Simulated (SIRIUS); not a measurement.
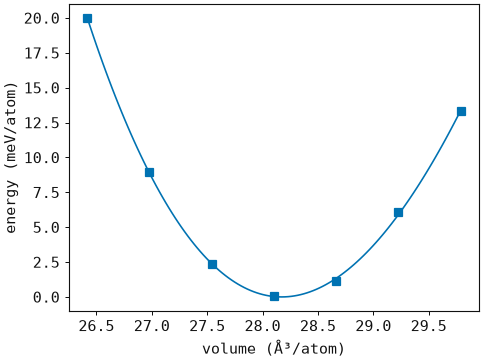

Plotted: energy against volume for CdSe, space group P6_3mc (No. 186).

Starting cell:
```
Cd Se
1.0
     4.30000    0.00000    0.00000
    -2.15000    3.72391    0.00000
     0.00000    0.00000    7.02000
Cd Se
2 2
Cartesian
  2.1500 1.2413 3.5100
  0.0000 2.4826 0.0000
  2.1500 1.2413 6.2127
  0.0000 2.4826 2.7027
```

How it was computed, with SIRIUS 7.12.0: all-electron LAPW DFT, no spin polarisation; energies at scaled volumes of the given cell, shape and fractions fixed, counted from the fit's minimum, third-order Birch-Murnaghan fit. Level: PBEsol.

| setting | value |
| --- | --- |
| k mesh | 7×7×4 |
| occupations | Fermi–Dirac |
| smearing width | 0.05 eV |
| potentials | all electron FP LAPW |
| program settings | basis apw+lo standard, gk cutoff 3.65 1/bohr, pw cutoff 20 1/bohr |

This calculation gives: equilibrium volume 28.17 Å³/atom and bulk modulus 51.6 GPa.

Now the level changes from PBEsol to PBE. What happens?

The equilibrium volume rises from 28.17 to 29.79 Å³/atom (+5.8 %) and the bulk modulus falls from 51.6 to 46.0 GPa (−11 %).

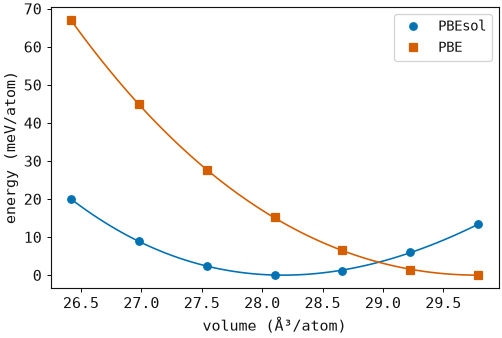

The two results together.

For PBEsol, limits of the calculation: the atomic fractions, and in a volume scan the shape, are frozen while scaling, which makes layered, chain and framework solids too stiff.

For PBE, limits of the calculation: the fit and the printed pressures may not fully agree, or the minimum may lie near the end of the range; the atomic fractions, and in a volume scan the shape, are frozen while scaling, which makes layered, chain and framework solids too stiff.

V0 and the bulk modulus come from third-order Birch–Murnaghan fits.

Wall time of the runs with 4 atoms in the input: PBE equation of state, 26 min on one thread of Arm Neoverse V2; PBEsol equation of state, 32 min on one thread of AMD EPYC 7R43 (Zen 3). Each time covers all that its run computed. The hosts were shared, so the times are rough.
